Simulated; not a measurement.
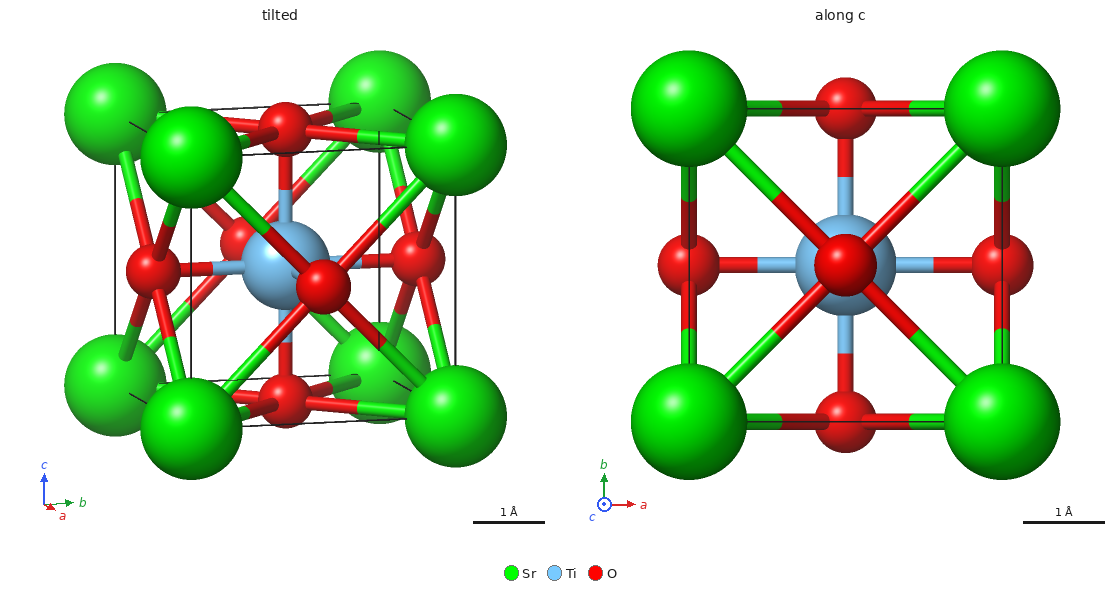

A ball-and-stick rendering, viewed slightly off an axis and along the c axis. Lines trace the edges of the conventional unit cell.

SrTiO3, cubic perovskite, space group Pm-3m (No. 221), a = 3.907 Å, b = 3.907 Å, c = 3.907 Å, α = 90.00°, β = 90.00°, γ = 90.00°. It goes back to a structure listed in the Materials Project. Earlier steps of the study may have refined or changed the cell and positions. It was run through an electronic-structure code as a DFT input.

This one geometry was computed with an electronic-structure code (DFT, plane waves, PAW) at three levels of theory: PBE, HSE06 and r2SCAN. It was relaxed beforehand with r2SCAN.

**Which level gives the highest pressure at this volume, and what does that say about its equilibrium volume?**

Highest: PBE (4.1 GPa), which points to the largest equilibrium volume. Lowest, with the smallest volume: HSE06 (-1.7 GPa). Levels within 0.5 GPa of each other can't be told apart.

**How does the band gap change with the level of theory?**

PBE: a gap of 1.88 eV, indirect; r2SCAN: a gap of 2.26 eV, indirect; HSE06: a gap of 3.32 eV, indirect.

**Collect the results in a table.**

| level | cutoff (eV) | k-mesh of the run's cell | gap (eV) | pressure (GPa) |
| --- | --- | --- | --- | --- |
| PBE | 420 | 6×6×6 | 1.88 | 4.1 |
| HSE06 | 420 | 4×4×4 | 3.32 | -1.7 |
| r2SCAN | 500 | 6×6×6 | 2.26 | 0.0 |

Gaps are taken on the k-mesh, the band path or extra points of each run.

Wall time of the runs with 5 atoms in the input: PBE single point, 0.86 s; r2SCAN single point, 2.3 s; HSE06 single point, 20 s. They ran on 4 threads of Arm Neoverse V1. Launch command: `dft run input.yaml --threads 4 --pin off --max-ram 5529MiB --backend cpu --events-out ev --progress --plain --runs-dir out`. The times give a sense of scale, and aren't a controlled comparison. The hosts were shared, and the program was a development build.
